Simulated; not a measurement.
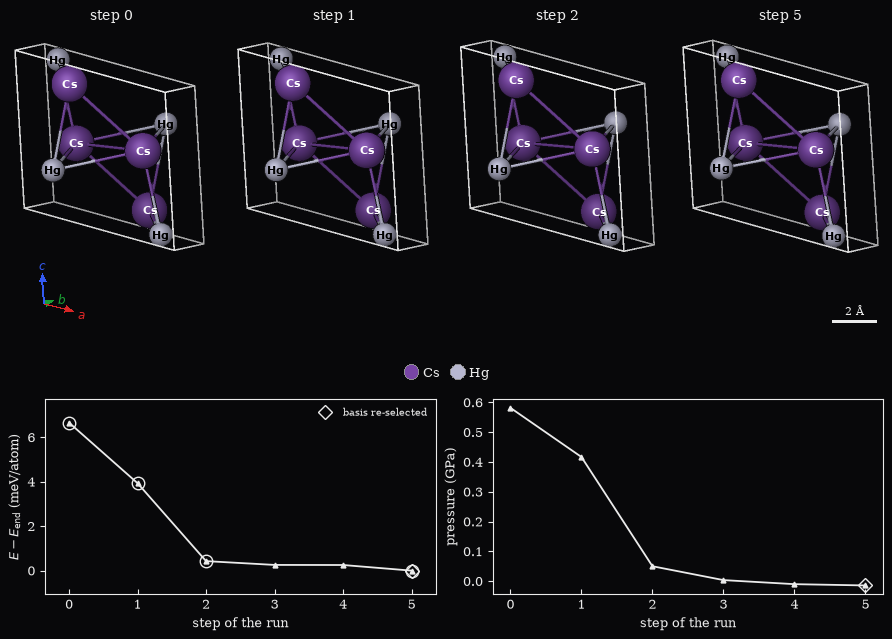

Frames of a relaxation of solid CsHg (built on the database_2 type), marked on the history of the run. The picture is a ball-and-stick view of the cell of the calculation, seen from a free direction.

Case: structure listed in a database for this formula (P-1, No. 2).

All numbers below come from an electronic-structure code, DFT PBE, scalar-relativistic, plane waves, PAW. Set-up: plane-wave cutoff 420 eV; k-point mesh 6 × 6 × 6; occupations gaussian; smearing width 0.1 eV; no spin polarisation; cell and atoms relaxed; force threshold 0.01 eV/Å; at most 80 steps.

What happens along the run?

The largest moves relative to the cell, 0.086 Å, are those of Cs and Hg atoms. Largest moves by element: Cs 0.086 Å, Hg 0.085 Å. The drawn cell changes as follows: a 7.259 → 7.517 Å (+3.5 %), b 7.602 → 7.816 Å (+2.8 %), c 7.690 → 7.843 Å (+2.0 %), β 103.6° → 103.9°, γ 91.7° → 92.3°; the volume changes by +8.3 %. Some distances before and after: Cs–Cs 4.682 → 4.890 Å, Cs–Cs 4.558 → 4.765 Å, Cs–Hg 4.212 → 4.402 Å, Cs–Hg 4.248 → 4.406 Å. The space group stays P-1 (No. 2). The energy falls by 6.7 meV per atom in 4 accepted moves (5 points after the start). Largest force component: 0.091 eV/Å at the start, 0.0048 eV/Å at the end. The pressure goes from 0.58 to −0.01 GPa. The SCF was repeated once at an unchanged geometry on a basis and grid sized afresh for the cell, which shifted the energy by 0.3 meV per atom at most. Energy changes below include the shifts from bases selected anew. From step 0 to 1: volume +1.7 %, energy −2.7 meV per atom. From step 1 to 2: Cs atoms move most (0.06 Å), volume +5.3 %, energy −3.5 meV per atom. From step 2 to 5: Hg atoms move most (0.06 Å), volume +1.1 %, energy −0.4 meV per atom.

Timing: the PBE cell relaxation behind this (8 atoms in its input) needed 3.5 min of wall time on 4 threads of Intel Xeon 6975P-C (Granite Rapids), with a peak memory of 2.5 GiB. Command: `dft run input.yaml --threads 4 --pin off --max-ram 10240MiB --backend cpu --events-out ev --progress --plain --runs-dir out`. The host was shared, so the time is rough. The program was a development build.
